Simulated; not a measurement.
System: rocksalt AgI, space group Fm-3m, 2 atoms in the primitive cell.

```cif
data_structure
_symmetry_space_group_name_H-M 'P 1'
_symmetry_Int_Tables_number 1
_cell_length_a 4.3621
_cell_length_b 4.3621
_cell_length_c 4.3621
_cell_angle_alpha 60.000
_cell_angle_beta 60.000
_cell_angle_gamma 60.000
_cell_volume 58.69
loop_
_atom_site_label
_atom_site_type_symbol
_atom_site_fract_x
_atom_site_fract_y
_atom_site_fract_z
_atom_site_occupancy
I1 I 0.50000 0.50000 0.50000 1
Ag1 Ag 0.00000 0.00000 0.00000 1
```

Method: r2SCAN, built-in PAW, no spin polarisation, no spin-orbit coupling, 8×8×8 k mesh, 500 eV cutoff.

What does the calculation give for the electronic structure? The path is Γ–X–W–K–Γ–L–U–W–L–K|U–X.

A semiconductor. The gap along this path is 1.25 eV and indirect, from the valence-band top at L to the conduction-band bottom at X; the smallest direct gap is 2.95 eV, at Γ. Two bands meet at the valence-band top at L: it is doubly degenerate (spin aside). The top valence band spans 2.4 eV and the lowest conduction band 3.7 eV. The direct gaps are 3.96 eV at L, 2.95 eV at Γ and 3.61 eV at X.

Spin-orbit coupling is left out, which matters for I. The PAW data sets were made with another functional. LDA, GGA and most meta-GGA functionals understate gaps. The usual form of AgI is wurtzite or zincblende.

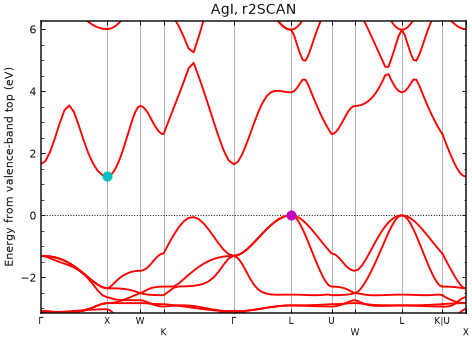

Band structure. Energies are counted from the top of the valence band.

Run time: the r2SCAN band structure behind this (2 atoms in its input) took 5.5 s on 2 threads of Intel Xeon Platinum 8488C (Sapphire Rapids), with a peak memory of 0.55 GiB. Command: `dft run input.yaml --threads 2 --pin off --max-ram 5632MiB --backend cpu --events-out ev --progress --plain --runs-dir out`. The host was shared with other jobs. The program was a development build.
